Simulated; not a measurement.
**What a change does: single-point calculation on ZrS₂**

System: ZrS₂ (3 atoms in the cell).
Method of run A: DFT LDA, scalar-relativistic, plane waves, PAW, PAW set soft_1, no spin polarisation.

The structure derives from an entry of the Crystallography Open Database. Text and figures count atoms from 1; the logs count them from 0 in places.

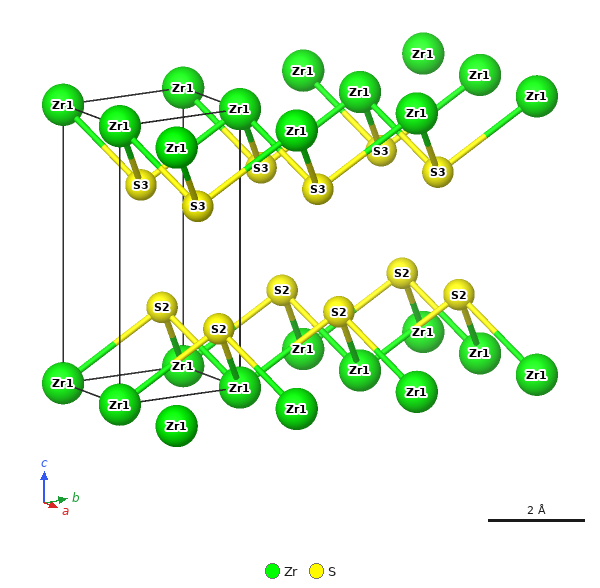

Figure 1. The structure as given in the input (ball-and-stick view of the cell of the calculation, set on other vectors, repeated 2 × 3 × 1, seen slightly off an axis; atoms are numbered from 1 in the order of the input). Near neighbours in the crystal (not all of them lie inside the picture): Zr has 6 S at 2.50 to 2.63 Å; S has 3 Zr at 2.50 to 2.63 Å.

**Input, run A**
```yaml
crystal:
  lattice:
    - [3.5957764694, -0.1677429723, 0.0]
    - [-1.94315791, 3.197905255, 0.0]
    - [0.0, 0.0, 5.8564093955]
  atoms:
    - { symbol: Zr, position: [0.0, 0.0, 0.0] }
    - { symbol: S, position: [0.3333333333, 0.6666666667, 0.2570116239] }
    - { symbol: S, position: [0.6666666667, 0.3333333333, 0.7429883761] }
basis:
  ecutwfc: 420
kpoints:
  mp_grid: { grid: [12, 12, 6] }
hamiltonian:
  xc: lda
  pseudopotentials: { kind: paw, paw: { folder: soft_1 } }
scf:
  occupations: { method: gaussian, width: 0.05 }
output:
  forces: true
  stress: true
  eigenvalues: true
```

Launched with:
```bash
dft run input.yaml --threads 1 --pin off --max-ram 2048MiB --backend cpu --events-out ev --progress --plain --runs-dir out
```

Hardware: 1 thread of Arm Neoverse N1, 98 GiB of memory available, shared host.

**Output, shortened to warnings, some set-up lines, iterations and results (run A)**
```
Warning: [file] the record states the generating functional pbe (its physics header spells it `PBE`), which answers neither for hamiltonian.xc's functional nor for the lda family's — results may be inconsistent (PPs are generated against a specific XC)
Warning: [file] the record states the generating functional pbe (its physics header spells it `PBE`), which answers neither for hamiltonian.xc's functional nor for the lda family's — results may be inconsistent (PPs are generated against a specific XC)
Basis set: ecut = 420 eV, 1273 PW (Γ)
Symmetry: 2 space group operations
k-points: 436 of 864
Initial density: superposition of atomic densities (chi_scale 0.1, normalization cell, long waves kept (reshape's long-wave potential 0.06 eV rms))
[...]
SCF iter   1: F=—  HF=-5822.754028 eV  |F-HF|=—  |Δ(HF+E_count)|=         —  Δρ=5.62e-2  dr2=7.91e0  ethr=3.10e-3  ⟨swp⟩=6.2  Hψ=43299  notcnv=0
SCF iter   2: F=—  HF=-5821.770016 eV  |F-HF|=—  |Δ(HF+E_count)|=   9.84e-1  Δρ=3.13e-2  dr2=3.00e0  ethr=3.10e-3  ⟨swp⟩=3.0  Hψ=13477  notcnv=0
SCF iter   3: F=—  HF=-5821.174374 eV  |F-HF|=—  |Δ(HF+E_count)|=   5.96e-1  Δρ=7.55e-3  dr2=1.07e-1  ethr=3.10e-3  ⟨swp⟩=3.6  Hψ=13342  notcnv=0
SCF iter   4: F=—  HF=-5821.148878 eV  |F-HF|=—  |Δ(HF+E_count)|=   2.55e-2  Δρ=2.33e-3  dr2=7.93e-3  ethr=4.47e-4  ⟨swp⟩=2.4  Hψ=13284  notcnv=0
SCF iter   5: F=—  HF=-5821.147831 eV  |F-HF|=—  |Δ(HF+E_count)|=   1.05e-3  Δρ=9.20e-4  dr2=1.04e-3  ethr=3.31e-5  ⟨swp⟩=2.2  Hψ=9699  notcnv=0
SCF iter   6: F=—  HF=-5821.147876 eV  |F-HF|=—  |Δ(HF+E_count)|=   4.48e-5  Δρ=1.95e-4  dr2=3.38e-5  ethr=4.32e-6  ⟨swp⟩=2.0  Hψ=10018  notcnv=0
SCF iter   7: F=—  HF=-5821.147884 eV  |F-HF|=—  |Δ(HF+E_count)|=   7.69e-6  Δρ=4.38e-5  dr2=2.08e-6  ethr=1.41e-7  ⟨swp⟩=2.2  Hψ=10212  notcnv=0
SCF iter   8: F=—  HF=-5821.147884 eV  |F-HF|=—  |Δ(HF+E_count)|=   5.52e-7  Δρ=1.19e-5  dr2=1.24e-7  ethr=8.67e-9  ⟨swp⟩=2.5  Hψ=11406  notcnv=0
SCF iter   9: F=-5821.147884 eV  HF=-5821.147884 eV  |F-HF|=1.56e-9  |Δ(HF+E_count)|=   2.78e-8  Δρ=2.64e-6  dr2=5.96e-9  ethr=4.17e-10  ⟨swp⟩=6.4  Hψ=32728  notcnv=0
SCF 1 converged in 9 iterations: F = -5821.147884 eV  dr2 = 5.96e-9
SCF converged after 9 iterations
Free energy (F): -5821.147884 eV
Harris-Foulkes:  -5821.147884 eV  (|F-HF|=1.56e-9)
Internal energy: -5821.147879 eV  (E = F + TS)
E sigma→0 (E₀):  -5821.147881 eV
Entropy (-TS):   -0.000006 eV (-0.002 meV/atom)
Fermi energy:    7.754450 eV
--- Per-component energies (eV) ---
  E_band       = -156.791729
  E_kinetic    = 527.816067
  E_local      = -1233.887614  (includes V_loc(G=0)·N_el)
  E_nonlocal   = 148.164356
  E_hartree    = 433.662583
  E_xc         = -330.425673
  E_vxc        = -348.912488  (∫ρ·V_xc dr)
  E_paw        = -4012.165422  (= ΣΔE_a)
  E_vpaw       = -117.297296  (= ΣTr[D̂ρ^β])
  E_aug_tail   = -0.000024  (compensation charges beyond the density's cutoff)
  E_ewald      = -1354.988947
  E_core_change = 0.676796  (= ΣΔE_core)
  E_smearing   = -0.000006  (= −TS)
  E_closure    = 0.000000  (closes the sum)
  Σ components = -5821.147884   (vs F -5821.147884, Δ=0.00e0)
--- Forces (eV/Å), atoms counted from 1 ---
  atom   1  Zr     0.00000000     0.00000000     0.00000000
  atom   2  S     -0.27967391    -0.04696685    -0.49104254
  atom   3  S      0.27967391     0.04696685     0.49104254
  max |Σ_I F_I| component: 0.00e0 eV/Å
--- Stress (GPa, compression-positive) ---
       -1.866263       5.788317      -2.142973
        5.788317      -1.442869      -0.395698
       -2.142974      -0.395698      -4.647024
  P = ⅓ Tr σ = -2.6521 GPa (-26.521 kbar)
```

For run B the input was changed thus:
```diff
-    - [0.0, 0.0, 5.8564093955]
+    - [0.0, 0.0, 6.0631660115]
+  initial_density: { chi_scale: 0.3 }
```

What does this change do to the results?

With the same functional and potentials, run B lies 33.7 meV per atom higher. The gap on the mesh goes from 0.16 to 0.02 eV. The pressure goes from −2.65 to −5.54 GPa. The largest force goes from 0.567 to 1.062 eV/Å. The volume per atom goes from 21.81 to 22.58 Å³. The SCF takes 10 iterations against 9. The plane waves at Γ go from 1273 to 1311.

**Output, shortened to warnings, some set-up lines, iterations and results (run B)**
```
Warning: [file] the record states the generating functional pbe (its physics header spells it `PBE`), which answers neither for hamiltonian.xc's functional nor for the lda family's — results may be inconsistent (PPs are generated against a specific XC)
Warning: [file] the record states the generating functional pbe (its physics header spells it `PBE`), which answers neither for hamiltonian.xc's functional nor for the lda family's — results may be inconsistent (PPs are generated against a specific XC)
Basis set: ecut = 420 eV, 1311 PW (Γ)
Symmetry: 2 space group operations
k-points: 436 of 864
Initial density: superposition of atomic densities (chi_scale 0.3, normalization cell, long waves kept (reshape's long-wave potential 0.25 eV rms))
[...]
SCF iter   1: F=—  HF=-5843.154868 eV  |F-HF|=—  |Δ(HF+E_count)|=         —  Δρ=2.93e-1  dr2=2.01e2  ethr=3.10e-3  ⟨swp⟩=7.6  Hψ=45671  notcnv=0
SCF iter   2: F=—  HF=-5826.067176 eV  |F-HF|=—  |Δ(HF+E_count)|=    1.71e1  Δρ=1.03e-1  dr2=3.39e1  ethr=3.10e-3  ⟨swp⟩=4.2  Hψ=20879  notcnv=0  defer=56
SCF iter   3: F=—  HF=-5822.036312 eV  |F-HF|=—  |Δ(HF+E_count)|=    4.03e0  Δρ=3.37e-2  dr2=4.50e0  ethr=3.10e-3  ⟨swp⟩=4.6  Hψ=19301  notcnv=0  defer=19
SCF iter   4: F=—  HF=-5821.135579 eV  |F-HF|=—  |Δ(HF+E_count)|=   9.01e-1  Δρ=1.19e-2  dr2=3.63e-1  ethr=3.10e-3  ⟨swp⟩=3.5  Hψ=15094  notcnv=0  defer=4
SCF iter   5: F=—  HF=-5821.046319 eV  |F-HF|=—  |Δ(HF+E_count)|=   8.93e-2  Δρ=4.09e-3  dr2=1.81e-2  ethr=1.51e-3  ⟨swp⟩=2.7  Hψ=12210  notcnv=0
SCF iter   6: F=—  HF=-5821.046947 eV  |F-HF|=—  |Δ(HF+E_count)|=   6.28e-4  Δρ=1.49e-3  dr2=2.70e-3  ethr=7.53e-5  ⟨swp⟩=2.6  Hψ=10616  notcnv=0  defer=1
SCF iter   7: F=—  HF=-5821.046793 eV  |F-HF|=—  |Δ(HF+E_count)|=   1.54e-4  Δρ=6.16e-4  dr2=5.47e-4  ethr=1.12e-5  ⟨swp⟩=1.7  Hψ=8283  notcnv=0
SCF iter   8: F=—  HF=-5821.046687 eV  |F-HF|=—  |Δ(HF+E_count)|=   1.05e-4  Δρ=1.59e-4  dr2=3.89e-5  ethr=2.28e-6  ⟨swp⟩=2.9  Hψ=12120  notcnv=0
SCF iter   9: F=—  HF=-5821.046679 eV  |F-HF|=—  |Δ(HF+E_count)|=   8.33e-6  Δρ=3.34e-5  dr2=1.33e-6  ethr=1.62e-7  ⟨swp⟩=2.8  Hψ=11439  notcnv=0
SCF iter  10: F=-5821.046679 eV  HF=-5821.046679 eV  |F-HF|=5.67e-9  |Δ(HF+E_count)|=   3.51e-7  Δρ=5.14e-6  dr2=2.45e-8  ethr=4.17e-10  ⟨swp⟩=6.6  Hψ=48568  notcnv=0
SCF 1 converged in 10 iterations: F = -5821.046679 eV  dr2 = 2.45e-8
SCF converged after 10 iterations
Free energy (F): -5821.046679 eV
Harris-Foulkes:  -5821.046679 eV  (|F-HF|=5.67e-9)
Internal energy: -5821.046592 eV  (E = F + TS)
E sigma→0 (E₀):  -5821.046635 eV
Entropy (-TS):   -0.000087 eV (-0.029 meV/atom)
Fermi energy:    7.287488 eV
--- Per-component energies (eV) ---
  E_band       = -166.990101
  E_kinetic    = 525.481247
  E_local      = -1275.527055  (includes V_loc(G=0)·N_el)
  E_nonlocal   = 147.965198
  E_hartree    = 449.980689
  E_xc         = -329.507674
  E_vxc        = -347.727817  (∫ρ·V_xc dr)
  E_paw        = -4012.014998  (= ΣΔE_a)
  E_vpaw       = -117.143033  (= ΣTr[D̂ρ^β])
  E_aug_tail   = -0.000023  (compensation charges beyond the density's cutoff)
  E_ewald      = -1328.100770
  E_core_change = 0.676796  (= ΣΔE_core)
  E_smearing   = -0.000087  (= −TS)
  E_closure    = 0.000000  (closes the sum)
  Σ components = -5821.046679   (vs F -5821.046679, Δ=0.00e0)
--- Forces (eV/Å), atoms counted from 1 ---
  atom   1  Zr     0.00000000     0.00000000     0.00000000
  atom   2  S     -0.19095810    -0.03915533    -1.04444783
  atom   3  S      0.19095810     0.03915533     1.04444783
  max |Σ_I F_I| component: 0.00e0 eV/Å
--- Stress (GPa, compression-positive) ---
       -3.928293       5.306229      -1.449451
        5.306229      -3.388922      -0.325352
       -1.449451      -0.325352      -9.306493
  P = ⅓ Tr σ = -5.5412 GPa (-55.412 kbar)
```

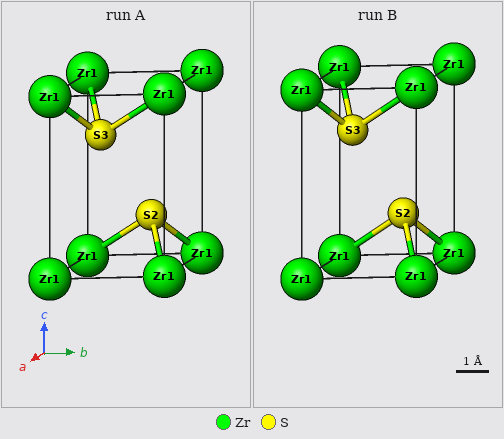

Figure 2. The two input geometries at one scale (ball-and-stick view of the cell of the calculation, set on other vectors, seen slightly off an axis). The atoms keep their places relative to the cell (all moves are under 0.005 Å). The volume changes by +3.5 %, with a stays at 3.452 Å, b stays at 3.600 Å, c 5.856 → 6.063 Å (+3.5 %). Among the contacts that change: Zr1–S2 2.497 → 2.530 Å.

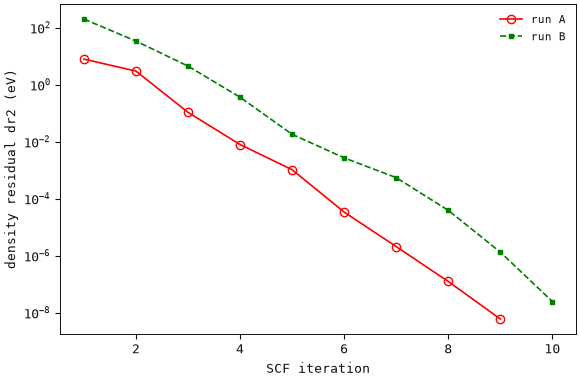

Figure 3. Convergence of the two runs: density residual dr2 against the SCF iteration. Run A takes 9 iterations in all, and run B takes 10.

**The two runs side by side**

```csv
quantity,run A,run B
outcome,converged,converged
free energy per atom (eV),−1940.3826,−1940.3489
gap on the mesh (eV),0.16,0.02
pressure (GPa),−2.65,−5.54
volume per atom (Å³),21.81,22.58
largest force (eV/Å),0.567,1.062
SCF iterations,9,10
irreducible k-points,436,436
plane waves at Γ,1273,1311
wall time (shared host),47 s,65 s
```

For both runs: Warnings: the PAW datasets were made with another functional.
